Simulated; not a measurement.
# Al₂O₃: single-point calculation

Al₂O₃ (Cmcm, 10 atoms in the cell), computed with DFT, LDA, plane waves, PAW, no spin polarisation.

The structure derives from a Materials Project entry. Some settings of this run were made unusual or wrong on purpose. Figures and captions count atoms from 1; the log counts them from 0 in places.

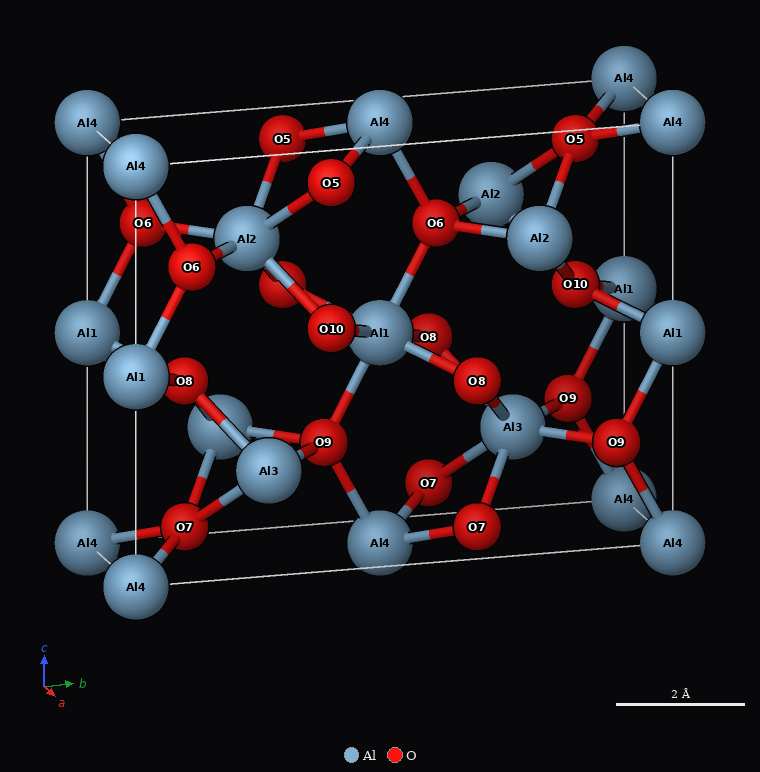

**Figure 1.** The structure as given in the input (ball-and-stick view of the cell 2 times as large as that of the calculation, set on its symmetry axes, seen slightly off an axis; atoms are numbered from 1 in the order of the input).

### Input
```yaml
crystal:
  lattice:
    - [1.3199567671, -4.3945328002, 0.0]
    - [1.3199567671, 4.3945328002, 0.0]
    - [0.0, 0.0, 6.850440153]
  atoms:
    - { symbol: Al, position: [0.0, 0.0, 0.5] }
    - { symbol: Al, position: [0.2475594777, 0.7524405223, 0.75] }
    - { symbol: Al, position: [0.7524405223, 0.2475594777, 0.25] }
    - { symbol: Al, position: [0.0, 0.0, 0.0] }
    - { symbol: O, position: [0.6361152298, 0.3638847702, 0.9235214306] }
    - { symbol: O, position: [0.895822806, 0.104177194, 0.75] }
    - { symbol: O, position: [0.3638847702, 0.6361152298, 0.0764785694] }
    - { symbol: O, position: [0.3638847702, 0.6361152298, 0.4235214306] }
    - { symbol: O, position: [0.104177194, 0.895822806, 0.25] }
    - { symbol: O, position: [0.6361152298, 0.3638847702, 0.5764785694] }
basis:
  ecutwfc: 420
kpoints:
  mp_grid: { grid: [10, 9, 5] }
hamiltonian:
  xc: lda
scf:
  occupations: { method: gaussian, width: 0.02 }
  max_iter: 75
output:
  forces: true
  eigenvalues: true
  stress: true
```

Launch command:
```bash
dft run input.yaml --threads 2 --pin off --max-ram 5120MiB --backend cpu --events-out ev --progress --plain --runs-dir out
```

### Output
```
Warning: crystal.symmetry: narrowed to the stabiliser of the k-point mesh — unitary ops 8 → 4; excluded 4 operations that carry a point of the 10×9×5 mesh (shift [0, 0, 0]) off the mesh (the run samples exactly the mesh kpoints.mp_grid names, as under crystal.symmetry.detect: false, and its converged state has the mesh's symmetry, not the crystal's; ε∞, the Born charges and the force constants of a linear response (`dielectric:` by the response, `phonons.method: dfpt`) are averaged over those of the crystal's operations that the state keeps within a tolerance, where `mesh_tensors`, `unaveraged_element` or `gamma_mean_max_change_ev_ang2` stands beside them; a row that `dielectric.field_direction` solves alone is averaged likewise, with nothing beside; a Γ-centred mesh of equal divisions is mapped onto itself by every operation and keeps the whole group, as does a half-shifted one under kpoints.further_shifts: images)
Engine: dft, x86_64-unknown-linux-gnu
Pseudopotentials: kind: paw
Pseudopotential: Al, paw, valence charge 3, recommended cutoff 420 eV (normal), Al.paw
Pseudopotential: O, paw, valence charge 6, recommended cutoff 420 eV (normal), O.paw
Functional definition: SPW92
  exchange = slater_x
  correlation = pw_c
Crystal: 10 atoms, lattice volume = 79.473 Å³
Basis set: ecut = 420 eV, 1581 PW (Γ)
Bands: 34, of which v1, the nominal top of the filled ones, is band 24 counted from 1 (23 counted from 0)
Symmetry: 4 space group operations
k-points: 138 of 450
Non-local potential: Al, projectors of the file, l = 0: 2, l = 1: 2, l = 2: 1
Non-local potential: O, projectors of the file, l = 0: 2, l = 1: 2, l = 2: 1
PAW form: soft (Blöchl's): semilocal exchange-correlation on the pseudo side does not see the compensation charge
PAW frozen core: Al, regenerated for the run's functional, and the local potential with it (the file was generated under x = pbe(κ = 0.804, μ = 0.2195149727645171), c = pbe(β = 0.06672455060314922))
PAW frozen core: O, regenerated for the run's functional, and the local potential with it (the file was generated under x = pbe(κ = 0.804, μ = 0.2195149727645171), c = pbe(β = 0.06672455060314922))
PAW one-centre angular grid: Al, 110 points (default); XC on 64 Gauss nodes
PAW one-centre angular grid: O, 110 points (default); XC on 64 Gauss nodes
Initial density: superposition of atomic densities (neutral atoms: chi_scale 0, normalization atom), corrected by the library's trained network
Initial wavefunctions: pseudopotential atomic-orbital guess
Functional: x = slater, c = lda
SCF iter   1: F=—  HF=-5397.253009 eV  |F-HF|=—  |Δ(HF+E_count)|=         —  Δρ=1.77e-2  dr2=2.07e-1  ethr=1.77e-3  ⟨swp⟩=7.7  Hψ=25033  notcnv=0  defer=12
preconditioner: auto → Resta (q_TF=auto, 2.508 Å⁻¹)  ε∞=3.9  [insulator: Δε(μ)=4.708 eV  Ē_g=17.058 eV  σ=0.020 eV  W_gap=1.00  n_scr=18 (ndim 8)  ℏωp=28.9 eV  f_vac=0.000  D(μ)=0.00/eV (n_scr^D=0)  ε∞_Penn≈3.9]
SCF iter   2: F=—  HF=-5397.190581 eV  |F-HF|=—  |Δ(HF+E_count)|=   6.24e-2  Δρ=3.86e-3  dr2=5.17e-3  ethr=4.30e-4  ⟨swp⟩=2.5  Hψ=9195  notcnv=0  defer=447
SCF iter   3: F=—  HF=-5397.189374 eV  |F-HF|=—  |Δ(HF+E_count)|=   1.21e-3  Δρ=1.93e-3  dr2=1.43e-3  ethr=1.08e-5  ⟨swp⟩=1.7  Hψ=4562  notcnv=0  defer=309
automatic band count: iteration 3 solves 33 bands in place of 34: the levels show a gap, and the empty bands left out lie too high to hold charge; the band table lists the bands solved (type scf.n_extra_bands for more)
SCF iter   4: F=—  HF=-5397.188923 eV  |F-HF|=—  |Δ(HF+E_count)|=   4.52e-4  Δρ=1.40e-4  dr2=9.76e-6  ethr=2.98e-6  ⟨swp⟩=2.0  Hψ=6816  notcnv=0  defer=309
SCF iter   5: F=—  HF=-5397.188921 eV  |F-HF|=—  |Δ(HF+E_count)|=   1.99e-6  Δρ=1.03e-4  dr2=5.66e-6  ethr=2.03e-8  ⟨swp⟩=2.0  Hψ=7161  notcnv=0  defer=309
SCF iter   6: F=-5397.188919 eV  HF=-5397.188919 eV  |F-HF|=5.52e-8  |Δ(HF+E_count)|=   1.52e-6  Δρ=1.24e-5  dr2=9.11e-8  ethr=2.08e-10  ⟨swp⟩=9.0  Hψ=22921  notcnv=0
SCF 1 converged in 6 iterations: F = -5397.188919 eV  dr2 = 9.11e-8
  greatest PAW one-centre occupation: 0.856 electrons in one spin orbital (limit 2), on the O atom at site 8 (counted from 0), in its partial waves of l = 0
SCF converged after 6 iterations
Free energy (F): -5397.188919 eV
Harris-Foulkes:  -5397.188919 eV  (|F-HF|=5.52e-8)
Internal energy: -5397.188919 eV  (E = F + TS)
E sigma→0 (E₀):  -5397.188919 eV
Fermi energy:    11.983127 eV
--- Per-component energies (eV) ---
  E_band       = 105.034987
  E_kinetic    = 1181.291281
  E_local      = -1842.256358  (includes V_loc(G=0)·N_el)
  E_nonlocal   = 338.143805
  E_hartree    = 681.874973
  E_xc         = -605.869851
  E_vxc        = -694.442424  (∫ρ·V_xc dr)
  E_paw        = -2660.010346  (= ΣΔE_a)
  E_vpaw       = -241.461651  (= ΣTr[D̂ρ^β])
  E_aug_tail   = 0.015549  (compensation charges beyond the density's cutoff)
  E_ewald      = -2491.182367
  E_core_change = 0.804395  (= ΣΔE_core)
  E_smearing   = -0.000000  (= −TS)
  E_closure    = -0.000000  (closes the sum)
  Σ components = -5397.188919   (vs F -5397.188919, Δ=0.00e0)
--- Forces (eV/Å), atoms counted from 1 ---
  atom   1  Al     0.00000000     0.00000000     0.00000000
  atom   2  Al    -0.00003853    -0.00082140     0.00000000
  atom   3  Al     0.00003853     0.00082140     0.00000000
  atom   4  Al    -0.00000000     0.00000000    -0.00000000
  atom   5  O      0.00001527    -0.00183217    -0.00113862
  atom   6  O     -0.00000203     0.00104414     0.00000000
  atom   7  O     -0.00001527     0.00183217     0.00113862
  atom   8  O     -0.00001527     0.00183217    -0.00113862
  atom   9  O      0.00000203    -0.00104414     0.00000000
  atom  10  O      0.00001527    -0.00183217     0.00113862
  max |Σ_I F_I| component: 6.78e-21 eV/Å
--- Stress (GPa, compression-positive) ---
       -0.000096       0.000287       0.000000
        0.000287       0.017338       0.000000
        0.000000       0.000000       0.030098
  P = ⅓ Tr σ = 0.0158 GPa (0.158 kbar)
--- Band table (eV; the first three rows and the last of 138) ---
  k-point 0: bands = ["-10.8556", "-9.1776", "-9.0907", "-8.3249", "-7.6537", "-7.5085", "1.2728", "3.0939", "3.3000", "3.6381", "4.1226", "4.7719", "4.9320", "6.8439", "6.9879", "7.2216", "7.4103", "7.5354", "7.7532", "7.9243", "8.1212", "8.4461", "8.7142", "9.5492", "14.4170", "16.3103", "18.4474", "18.6499", "19.4898", "19.8084", "21.1352", "21.3627", "21.3762"]
  k-point 1: bands = ["-10.7775", "-9.6948", "-8.5624", "-8.2745", "-7.7711", "-7.5155", "1.3237", "2.4283", "3.2627", "3.9728", "4.1361", "4.8174", "5.7963", "6.7641", "6.8817", "7.0259", "7.3421", "7.5910", "7.7959", "8.0509", "8.1442", "8.1546", "8.6982", "9.2565", "14.7100", "16.2863", "18.2653", "18.9776", "19.3503", "19.6831", "20.8991", "21.2037", "21.9053"]
  k-point 2: bands = ["-10.5473", "-10.1781", "-8.1769", "-8.0204", "-7.9762", "-7.6720", "1.4967", "1.8534", "3.1410", "3.4240", "4.9792", "5.5826", "6.2761", "6.5800", "6.9856", "7.0881", "7.2441", "7.3754", "7.5422", "7.7899", "8.1650", "8.1937", "8.6625", "8.7612", "15.3622", "15.9919", "18.3349", "18.7877", "19.4683", "19.7223", "20.8777", "21.0095", "21.6533"]
  k-point 137: bands = ["-9.6019", "-9.3970", "-9.2827", "-9.0914", "-7.8244", "-7.7910", "1.7991", "1.8519", "4.2026", "4.2778", "4.9446", "5.1358", "6.3626", "6.5323", "6.7288", "6.8511", "7.2381", "7.4708", "7.5786", "7.6021", "8.0291", "8.1423", "8.4504", "8.5279", "16.6535", "16.7190", "17.6107", "17.6410", "18.5180", "18.6421", "20.0841", "20.6302", "22.1525"]
```

### Outcome

- outcome: converged
- space group (tolerance 0.01 Å): Cmcm (63)
- electrons treated: 48
- free energy: −5397.1889 eV
- Fermi energy: 11.983 eV
- gap on the k-point mesh: 4.87 eV
- pressure: 0.02 GPa
- largest force (length of the vector): 0.002 eV/Å
- hardware: 2 threads of Intel Xeon @ 2.50GHz (Skylake/Cascade Lake), 32 GiB of memory available, shared host
- wall time: 8.3 s (CPU time 16 s)
- peak memory: 0.58 GiB

The input was spoiled on purpose: a mesh that breaks the symmetry (`kpoints.mp_grid.grid`). It hardly changed the energy here: the run converged to that of the sound run within 1 meV per atom. Warnings of the run: the k-point mesh lowers the symmetry that the run can use.
